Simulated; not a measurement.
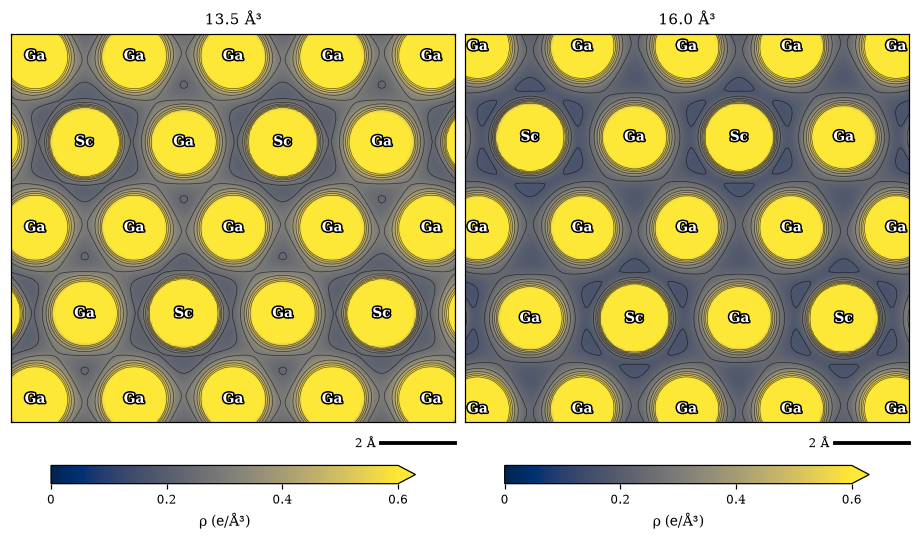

ScGa3. The valence pseudo-density of cells scaled evenly to different volumes (given per atom above each panel), on the (111) plane of each (indices in the axes of the cell below), at one length scale and on one colour scale.

Method: Kohn-Sham DFT of a periodic cell, r2SCAN, built-in PAW.

In a PAW calculation such maps are meaningful between the atoms, not at the nuclei.

The largest cell:

```xyz
4
Lattice="3.9969 0.0000 0.0000 0.0000 3.9969 0.0000 0.0000 0.0000 3.9969" Properties=species:S:1:pos:R:3 pbc="T T T"
Ga    1.9985    1.9985    0.0000
Ga    1.9985    0.0000    1.9985
Ga    0.0000    1.9985    1.9985
Sc    0.0000    0.0000    0.0000
```

| volume (Å³/atom) | Sc–Ga contact in the plane (Å) | ρ at its midpoint (e/Å³) | pressure (GPa) | 
| --- | --- | --- | --- |
| 13.53 | 2.675 | 0.242 | 30.0 | 
| 15.30 | 2.786 | ? | ? | 
| 15.96 | 2.826 | 0.194 | 5.0 | 

**What values belong in the row with question marks?**

Over the known rows ln ρ falls by 1.46 per Å of Sc–Ga distance (the line through the two), which gives 0.206 e/Å³ at 2.786 Å; the calculation gives 0.205 e/Å³. For the pressure, a straight line in volume between the neighbouring rows gives 11.8 GPa; the calculation gives 10.0, lower because pressure rises ever faster on compression.

Run times: 3 timed runs behind this (r2SCAN cell relaxation; inputs of 4 atoms) needed 17 to 21 s of wall time each, on 2 threads of Arm Neoverse V2. Launch command: `dft run input.yaml --threads 2 --pin off --max-ram 5632MiB --backend cpu --events-out ev --progress --plain --runs-dir out`. The hosts were shared, and the program was a development build.
